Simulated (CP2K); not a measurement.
System: Ac₂O₃, space group P-3m1 (No. 164).

Starting cell:
```
CELL_PARAMETERS angstrom
4.08000 0.00000 0.00000
-2.04000 3.53338 0.00000
0.00000 0.00000 6.30000
ATOMIC_POSITIONS crystal
Ac 0.66667 0.33333 0.76500
Ac 0.33333 0.66667 0.23500
O 0.66667 0.33333 0.37000
O 0.33333 0.66667 0.63000
O 0.00000 0.00000 0.00000
```

Method: DFT in Gaussian orbitals with a plane-wave density, no spin polarisation; energies at scaled volumes of the given cell, shape and fractions fixed, counted from the fit's minimum, third-order Birch-Murnaghan fit (CP2K 2026.2). Level: PBE.

```
         setting                                                                                                              value
          k mesh                                                                                                              8×8×4
     occupations                                                                                                        Fermi–Dirac
  smearing width                                                                                                            0.05 eV
      potentials                                                                                        GTH PBE with UZH TZVP basis
  density cutoff                                                                                                            8163 eV
program settings  ngrids 5, rel cutoff ry 60, cutoff ry 600, basis sets Ac DZVP-MOLOPT-GTH-q11, basis sets O TZVP-MOLOPT-PBE-GTH-q6
```

Predict the energy and pressure against volume. The volume takes the values 17.44, 17.80, 18.16, 18.53, 18.89, 19.25 Å³/atom.

A third-order Birch–Murnaghan fit gives V0 = 18.33 Å³/atom, B0 = 114 GPa and B′ = 4.8. The energy is 16.85 meV/atom at volume 17.44 Å³/atom and 15.19 meV/atom at 19.25 Å³/atom; the lowest computed point is at volume 18.16 Å³/atom (0.62 meV/atom). The pressure falls from 6.40 GPa at volume 17.44 Å³/atom to −5.05 GPa at 19.25 Å³/atom, and changes sign near 18.34 Å³/atom.

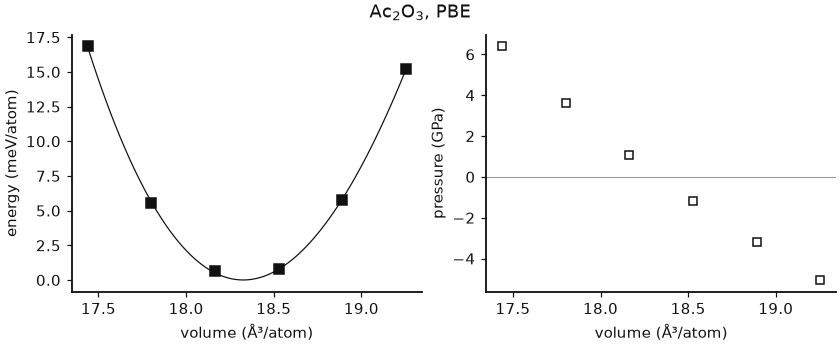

Caveats: spin-orbit coupling left out, heavy elements; shape and atomic fractions are frozen while scaling, which makes layered, chain and framework solids too stiff.

The PBE equation of state behind this (5 atoms in its input) needed 8.9 min (wall time) on 2 threads of Arm Neoverse V1. The host was shared with other jobs, which can slow a run.
